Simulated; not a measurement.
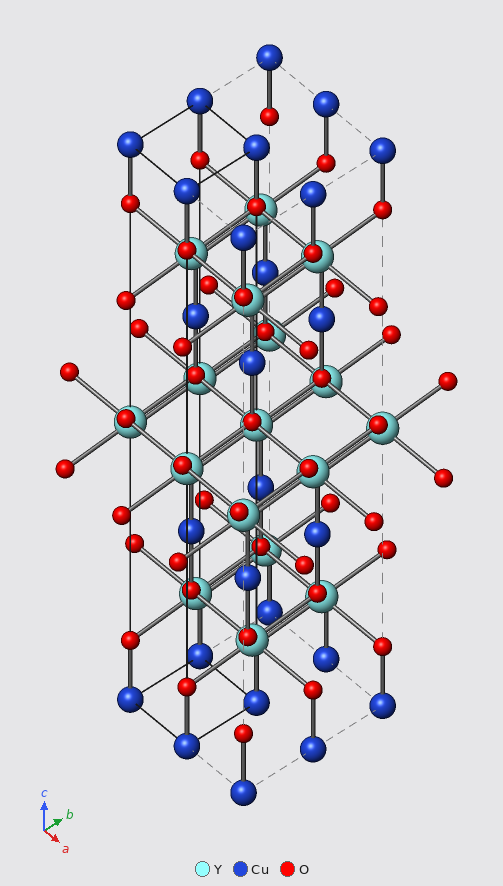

View from a general direction, drawn as a ball-and-stick model. Shown are 2×2×1 repeats of the conventional unit cell, one of them outlined in solid lines. Some atoms of the next cells are drawn as well. Cell: a = 3.531 Å, b = 3.531 Å, c = 17.018 Å, α = 90.00°, β = 90.00°, γ = 120.00°.

The solid is YCuO2. Its lattice is rhombohedral (trigonal R), its space group R-3m (No. 166). Prototype: delafossite (3R) type. Content of the cell: 3 Y, 3 Cu, 6 O (Z = 3). The neighbours of Y are six O in a distorted octahedral arrangement at about 2.3 Å. Each Cu atom is coordinated by two O in a linear arrangement at about 1.8 Å. O is surrounded by three Y and one Cu in a distorted tetrahedral arrangement (about 2.3 Å to Y, 1.8 Å to Cu). The bonds build a three-dimensional framework.

Origin of the cell: a structure listed in the Materials Project. Earlier steps of the study may have refined or changed the cell and positions. The program was used for an electronic-structure calculation on it.

A run of the PBE single point behind this (4 atoms in its input) took 5.1 s on one thread of Intel Xeon 6975P-C (Granite Rapids), with a peak memory of 0.45 GiB. The host was shared, and the program was a development build.
